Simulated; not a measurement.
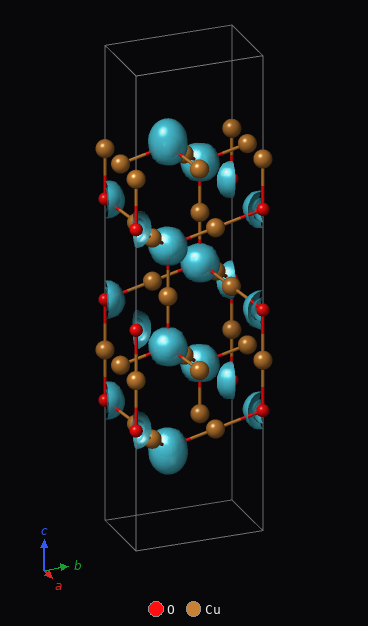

Cu2O (slab). Isosurface of the electron localisation function at 0.75 (cyan), seen slightly off an axis. Only the valence region is drawn (cores and ρ < 0.01 e/Å³ removed). Sticks mark near contacts.

Not relaxed (largest force component 0.7 eV/Å); computed without spin polarisation.

These are results of an electronic-structure code, DFT PBE, scalar-relativistic, plane waves, PAW, not measurements.

Core electrons are frozen (PAW), and the valence fields are smoothed inside the atomic spheres.

```
CELL_PARAMETERS angstrom
6.07861 0.00000 0.00000
-3.03930 5.26423 0.00000
0.00000 0.00000 26.16711
ATOMIC_POSITIONS crystal
O 0.66667 0.33333 0.28662
Cu 0.33333 0.16667 0.31033
Cu 0.83333 0.16667 0.31033
Cu 0.83333 0.66667 0.31033
Cu 0.33333 0.66667 0.31033
O 0.00000 0.00000 0.33404
O 0.33333 0.66667 0.38146
Cu 0.00000 0.50000 0.40516
Cu 0.50000 0.50000 0.40516
Cu 0.50000 0.00000 0.40516
Cu 0.00000 0.00000 0.40516
O 0.66667 0.33333 0.42887
O 0.00000 0.00000 0.47629
Cu 0.66667 0.83333 0.50000
Cu 0.16667 0.83333 0.50000
Cu 0.16667 0.33333 0.50000
Cu 0.66667 0.33333 0.50000
O 0.33333 0.66667 0.52371
O 0.66667 0.33333 0.57113
Cu 0.33333 0.16667 0.59484
Cu 0.83333 0.16667 0.59484
Cu 0.83333 0.66667 0.59484
Cu 0.33333 0.66667 0.59484
O 0.00000 0.00000 0.61854
O 0.33333 0.66667 0.66596
Cu 0.00000 0.50000 0.68967
Cu 0.50000 0.50000 0.68967
Cu 0.50000 0.00000 0.68967
Cu 0.00000 0.00000 0.68967
O 0.66667 0.33333 0.71338
```

**Describe the localisation domains.**

At this value the surface marks out ten regions wrapped around O (the valence shell of each), counted in one cell of 30 atoms. Counts are for one cell; the picture repeats the cell along the surface.

Values along the shortest contacts:
Cu–O (1.86 Å): the ELF peaks at about 0.85 in the valence shell of O, 0.6 Å from its nucleus, and is about 0.20 at the midpoint; no shared electron pair shows on this line.

Cost: the PBE single point behind this (30 atoms in its input) took 50 s of wall time on 8 threads of Arm Neoverse V2, with a peak memory of 5.9 GiB. Launch command: `dft run input.yaml --threads 8 --pin off --max-ram 20480MiB --backend cpu --events-out ev --progress --plain --runs-dir out`. The host was shared, so the time is rough. The program was a development build.
